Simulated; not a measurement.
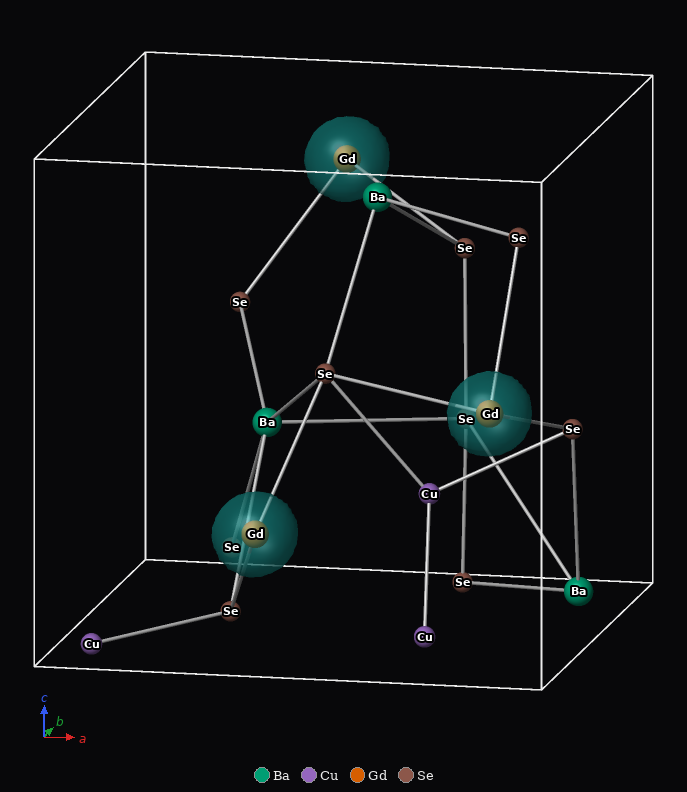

Figure 1: BaGdCuSe3 (amorphous cell). Isosurfaces of the magnetisation density (up minus down) at +1.5 (teal) and −1.5 e/Å³ (pink), seen slightly off an axis. Sticks mark near contacts.

Not relaxed (largest force 0.8 eV/Å); spin-polarised.

Level of theory: DFT PBEsol, scalar-relativistic, plane waves, PAW.

The density is the valence pseudo-density of a PAW calculation; it isn't the true density close to the nuclei.

```
Ba Cu Gd Se
1.0
     7.99972    0.00000    0.00000
     0.00000    7.99972    0.00000
     0.00000    0.00000    7.99972
Ba Cu Gd Se
3 3 3 9
Direct
  0.95958 0.51804 0.08318
  0.57793 0.45046 0.85630
  0.34258 0.53147 0.38476
  0.09487 0.08125 0.03196
  0.71800 0.27833 0.31480
  0.74611 0.10650 0.07048
  0.88739 0.04649 0.52900
  0.40225 0.97842 0.81243
  0.43237 0.01297 0.27787
  0.97927 0.37393 0.43416
  0.20882 0.89829 0.53872
  0.67555 0.79147 0.68875
  0.90985 0.20535 0.84351
  0.52556 0.22003 0.55504
  0.21069 0.81555 0.07240
  0.32738 0.27183 0.06667
  0.68132 0.77683 0.35624
  0.66675 0.81110 0.02586
```

> Which atoms carry the moments, and with what signs?

The largest spin moments sit on Gd: +6.8 μB (×3) in one cell of 18 atoms, with smaller moments on other sites: Se (up to −0.17 μB): parallel moments (a ferromagnetic arrangement) in this solution. The cell of the calculation (18 atoms) carries 20.0 μB of net spin moment. Only one sign reaches the isovalue.

Cost: the PBEsol single point behind this (18 atoms in its input) took 80 s (wall time) on 8 threads of Arm Neoverse V1, with a peak memory of 4.7 GiB. Command: `dft run input.yaml --threads 8 --pin off --max-ram 14336MiB --backend cpu --events-out ev --progress --plain --runs-dir out`. The host was shared, so the time is rough. The program was a development build.
